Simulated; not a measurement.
System: substitution (removed Ga, added Co) in GaN.

The given structure:
```xyz
4
Lattice="3.2184 0.0000 0.0000 -1.6092 2.7872 0.0000 0.0000 0.0000 5.2432" Properties=species:S:1:pos:R:3 pbc="T T T"
Ga    1.6092    0.9291    2.6169
Ga    0.0000    1.8581    5.2385
N     1.6092    0.9291    4.5925
N     0.0000    1.8581    1.9709
```

Method: charge states of a point defect in a periodic supercell, each relaxed, energies over the elements' standard states with the Fermi level at the host's valence band top, point-charge and potential alignment terms added, no band filling term, levels over that top; plane waves with PAW datasets; energies extrapolated to zero smearing. Level: PBE, allowed.

host atoms in supercell 48; wave cutoff 420 eV; k mesh 2×2×2; occupations Gaussian; smearing width 0.01 eV; k shift (0.5, 0.5, 0.5) (mesh steps); start displacement 0 Å; defect kind substitution; removed element Ga; added element Co; defect place (0.6667, 0.3333, 0.4991) (fraction of the host cell vector); host gap 1.71 eV; static dielectric xx yy zz (10.49, 10.49, 11.69).

Describe the result: the formation energy of each charge state against the Fermi level.

The stable charge changes at 0.36 eV (+1/0) and 1.17 eV (0/−1) above the valence band top. Of the charges run, the lowest is +1 at the valence band top, 0 at mid-gap and −1 at the conduction band bottom, 1.71 eV higher. With the Fermi level at mid-gap the formation energy is 3.0 eV against the elements' standard states.

| charge | formation energy with the Fermi level at the valence band top (eV) |
| --- | --- |
| +1 | 2.64 |
| 0 | 3.00 |
| −1 | 4.17 |

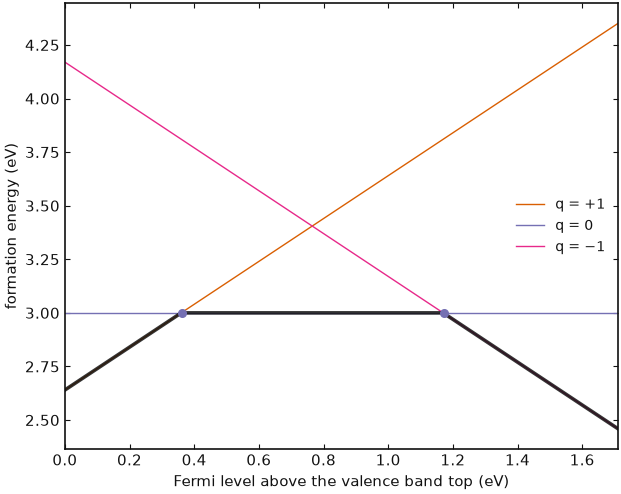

The thick line follows the lowest charge state; the axis spans the host's computed gap.

Note: a crossing between the sampled k points may be missed; another magnetic order may lie lower; the gap is small or closes, and spin-orbit coupling could change it; charged cell in a neutralising background; coarse k mesh; small supercell; symmetry that the supercell leaves at the site kept.

Wall time of the runs with 48 atoms in the input: PBE single point, 13 s; PBE relaxation (3 runs), 2.9 to 5 min each. They ran on 4 threads of Arm Neoverse V1. Launch command: `dft run input.yaml --threads 4 --pin off --max-ram 6144MiB --backend cpu --events-out ev --progress --plain --runs-dir out`. The times give a sense of scale, and aren't a controlled comparison. The machines were shared, and the program was a development build.
